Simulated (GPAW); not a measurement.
System: SnO₂ (space group P4_2/mnm).

How it was computed, with GPAW 26.7.0: PAW DFT in plane waves, on a grid or in atomic orbitals, no spin polarisation; energies at scaled volumes of the given cell, shape and fractions fixed, counted from the fit's minimum, third-order Birch-Murnaghan fit. All runs: no spin polarisation.

| setting | value |
| --- | --- |
| occupations | Fermi–Dirac |
| smearing width | 0.05 eV |
| wave cutoff | 800 eV |

Settings that differ: LDA: k mesh 4×4×5, potentials JTH-PAW-2.0; PBE: k mesh 6×6×8, potentials GPAW-PAW-data-sets-(gpaw-data-1.2.1).

What does the calculation give for the pressure against volume, with one curve for each functional? The cases: LDA; PBE.

The fitted equilibrium volumes, smallest first, are LDA 11.840, PBE 12.498 Å³/atom. The fitted bulk moduli, smallest first, are PBE 184.9, LDA 215.4 GPa. For LDA, the pressure falls from 12.69 GPa at volume 11.21 Å³/atom to −12.71 GPa at 12.64 Å³/atom, and changes sign near 11.80 Å³/atom. For PBE, the pressure falls from 25.99 GPa at volume 11.21 Å³/atom to −2.14 GPa at 12.64 Å³/atom, and changes sign near 12.49 Å³/atom.

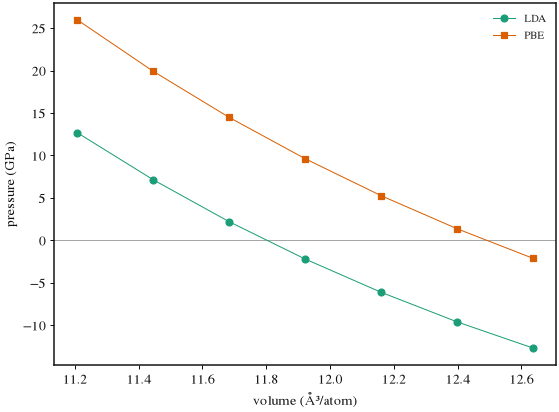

Note: coarse k mesh (LDA); outside data set cut short (LDA); shape and atomic fractions are frozen while scaling, which makes layered, chain and framework solids too stiff.

Wall times with 6 atoms in the input: LDA equation of state, 6 min on one thread of Arm Neoverse V2; PBE equation of state, 21 min on one thread of Arm Neoverse V1. The times give a sense of scale, and aren't a controlled comparison. The hosts were shared with other jobs, which can slow a run.
